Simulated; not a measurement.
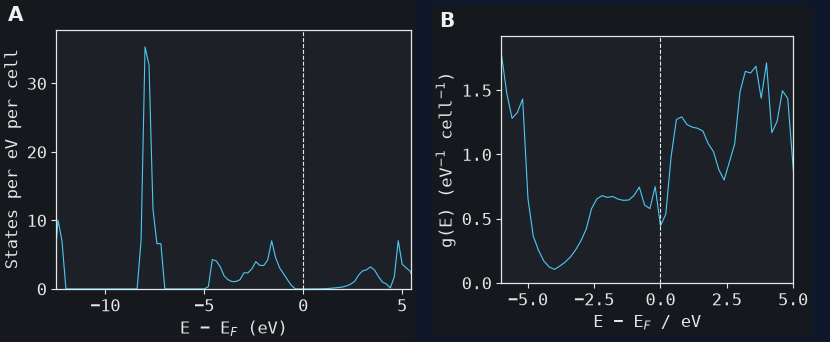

Two computed total densities of states (energies from the Fermi level, put mid-gap where there is a gap).

**Match each plot to its system.**
1. CdS, space group P6_3mc, 4 atoms in the cell; LDA, the program
2. HfH₂, space group I4/mmm, 3 atoms in the cell; LDA, the program

A is 1 (CdS: gap 0.9 eV, 4 atoms in the cell); B is 2 (HfH₂: metal, 3 atoms in the cell).

Of two timed runs behind this (inputs of 3 to 4 atoms), the shorter took 46 s of wall time and the longer 2.3 min, on one thread of Arm Neoverse V1 or Arm Neoverse V2. The hosts were shared with other jobs. The program was a development build.
